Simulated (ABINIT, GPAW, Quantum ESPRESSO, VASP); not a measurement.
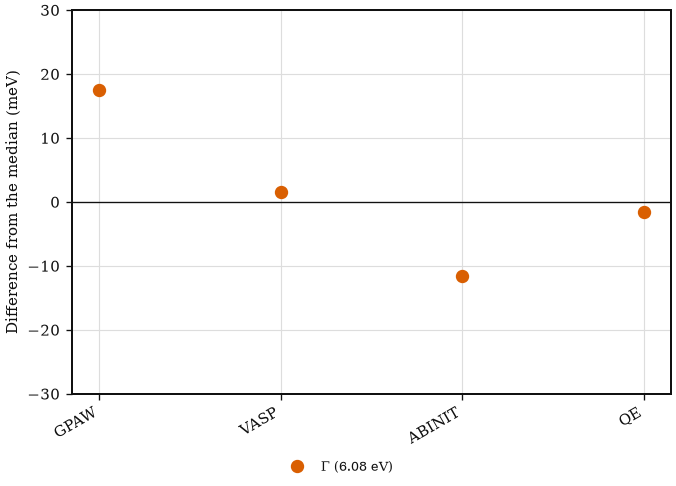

Direct gap at Γ, for Al2O3, space group R-3 (No. 148), 10 atoms in the primitive cell; a = 4.798 Å, c = 13.388 Å (hexagonal axes). Four programs ran PBE (no spin polarisation, no spin-orbit coupling) on the same cell and 7×7×7 k mesh. The plot shows each result less the median of the plane-wave runs, which the legend gives. The cell is at 8 GPa in VASP.

Q: What spread should one expect between these programs?

A: The plane-wave programs (VASP, Quantum ESPRESSO, ABINIT and GPAW) agree within 29 meV at this point.

| program | kind | valence electrons | Γ (eV) |
| --- | --- | --- | --- |
| GPAW | plane waves | 48 | 6.102 |
| VASP | plane waves | 48 | 6.086 |
| ABINIT | plane waves | 48 | 6.073 |
| Quantum ESPRESSO | plane waves | 48 | 6.083 |

Settings. GPAW PAW data sets (gpaw-data 1.2.1), 800 eV cutoff, Fermi-Dirac smearing of 0.05 eV (GPAW 26.7.0). VASP PAW PBE potentials, release 64 (Al, O), 520 eV cutoff, Fermi-Dirac smearing of 0.05 eV (VASP 6.6.1). JTH PAW PBE v2.0, 626 eV cutoff, Fermi-Dirac smearing of 0.05 eV (ABINIT 10.8.3 (patched build)). SSSP 1.3 efficiency PBE, 748 eV cutoff, Fermi-Dirac smearing of 0.05 eV (Quantum ESPRESSO).

LDA, GGA and most meta-GGA functionals understate gaps. The usual form of Al2O3 is corundum.

Wall time with 10 atoms in the input: PBE single point in Quantum ESPRESSO, 7.1 min on one thread. The hosts were shared with other jobs. The version of Quantum ESPRESSO was 7.5.
